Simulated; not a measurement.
Ge: several calculations on one system

**1. Relaxation**

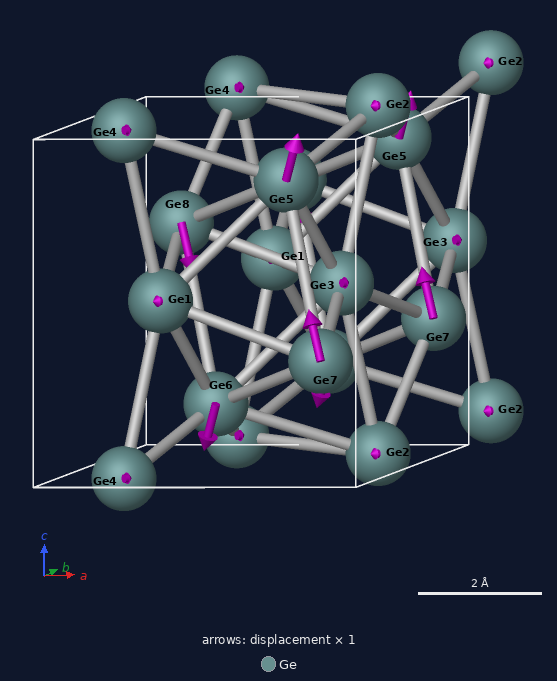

A relaxation of solid Ge (set up in Cmce). The starting structure is drawn; purple arrows show the displacements (the part carried along by the change of the cell is left out), at their true length.

The picture is a ball-and-stick view of the cell of the calculation, repeated 1 × 2 × 1 with one cell outlined, seen slightly off an axis.

Theory: DFT PBEsol, scalar-relativistic, plane waves, PAW. Set-up: plane-wave cutoff 420 eV; k-point mesh 8 × 8 × 6; occupations gaussian; smearing width 0.1 eV; no spin polarisation; cell and atoms relaxed; force threshold 0.005 eV/Å; at most 80 steps.

Question: What did the optimiser do to the structure, and how much energy did it gain?

Answer: The energy falls by 76.5 meV per atom in 24 accepted moves (29 points after the start). The largest force component left free by the constraints goes from 0.083 to 0.001 eV/Å. The pressure goes from −0.32 to −0.01 GPa. The line search rejected the trial steps at points 9, 18, 19 of the run, counted from 0. At 2 points the geometry stayed and the basis and grid were re-selected for the new cell (energy shift of 2.2 meV per atom at most each time). The largest moves relative to the cell, 0.89 Å, are those of Ge5, Ge6, Ge7 and Ge8. Ge8 goes along [1 −1 −3]. The drawn cell changes as follows: a = b 5.273 → 5.734 Å (+8.7 %), c 5.750 → 5.187 Å (−9.8 %), γ 69.3° → 59.8°; the volume changes by −1.5 %. Near-neighbour distances that change, for instance: Ge5–Ge6 4.382 → 3.111 Å, Ge1–Ge5 2.852 → 3.654 Å, Ge5–Ge8 3.180 → 3.859 Å, Ge5–Ge7 3.040 → 2.606 Å. Bond angles that change, for instance: Ge7–Ge1–Ge8 101.1° → 70.0°, Ge1–Ge7–Ge3 78.9° → 110.0°, Ge4–Ge1–Ge8 117.8° → 99.4°. The space group (tolerance 0.01 Å) goes from Cmce (No. 64) to Fmmm (No. 69).

**2. Dynamics**

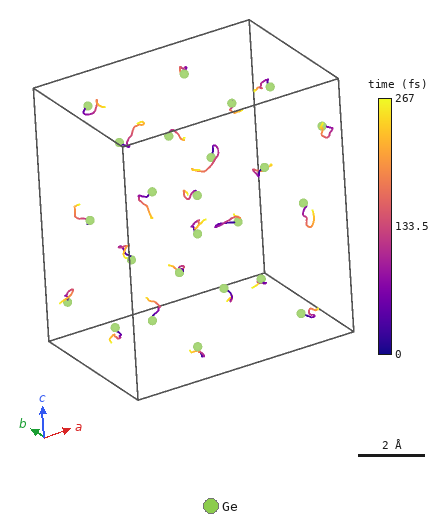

Molecular dynamics of a 24-atom cell of Ge, 267 fs long. It starts from the last geometry of an earlier run, with fresh velocities. Lines trace each atom's path, coloured by time; spheres stand at the starting positions. Seen slightly off an axis in the simulation cell.

Method: DFT PBEsol, scalar-relativistic, plane waves, PAW. Run with plane-wave cutoff 420 eV; k-point mesh 2 × 2 × 2; Fermi-Dirac smearing 0.129 eV; volume 1.04 times that of the reference cell; Langevin thermostat (NVT); set temperature 1500 K; time step 3 fs; friction 0.02 per fs.

**What do the traces tell about the motion?**

In the second half of the run the atoms are, in the root-mean-square, this far from where they began (common drift taken out): Ge 0.53 Å. Against the typical shortest distance between atoms in the first frame, about 2.6 Å these are large excursions, but over 267 fs one can't yet tell strong vibration from the start of diffusion.

Limits of the set-up: the k-point mesh may be coarse for a cell with partly filled bands.

**3. Dynamics**

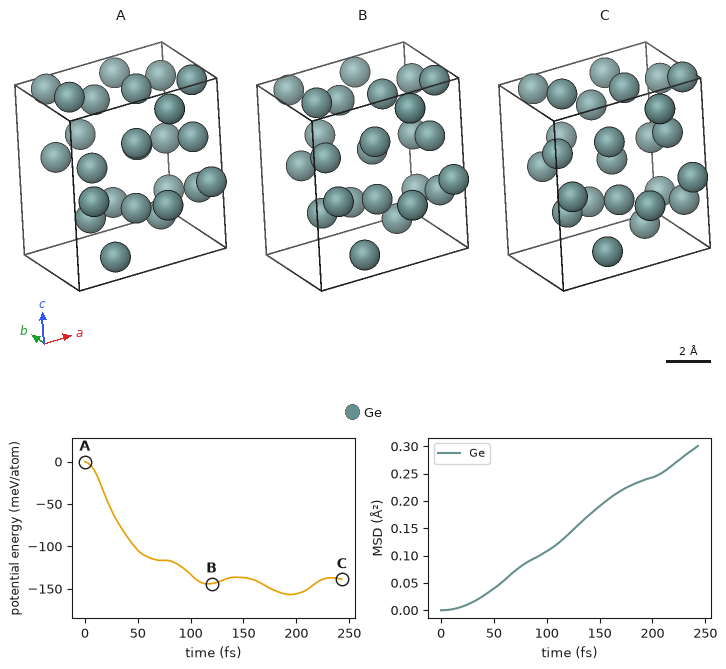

First-principles dynamics of a 24-atom cell of Ge, 243 fs long. It starts from the last geometry of an earlier run, with fresh velocities. Frames (A at 0 fs, B at 120 fs, C at 243 fs) and the history of the run. The picture is a spheres-only view of the simulation cell, seen slightly off an axis.

Method: DFT PBEsol, scalar-relativistic, plane waves, PAW. Run with plane-wave cutoff 420 eV; k-point mesh 2 × 2 × 2; Fermi-Dirac smearing 0.05 eV; volume 1.05 times that of the reference cell; Langevin thermostat (NVT); set temperature 500 K; time step 3 fs; friction 0.02 per fs.

Question: Describe the run.

Answer: Root-mean-square distances from the starting positions over the second half, with the common drift of all atoms taken out: Ge 0.48 Å. Against the typical shortest distance between atoms in the first frame, about 2.3 Å these are large excursions, but over 243 fs one can't yet tell strong vibration from the start of diffusion. Over the second half the temperature averages 572 K (spread ±68 K). The potential energy in the second half lies on average 144 meV per atom below the first frame. The first frame is far from relaxed (forces up to 2.5 eV/Å), so much of the motion is the structure settling. The mean pressure there is 4.3 GPa.

Limits of the set-up: the k-point mesh may be coarse for a cell with partly filled bands.

Cost: 7.9 min on 4 threads of AMD EPYC 9R14 (Zen 4) (shared host), peak memory 2.1 GiB.
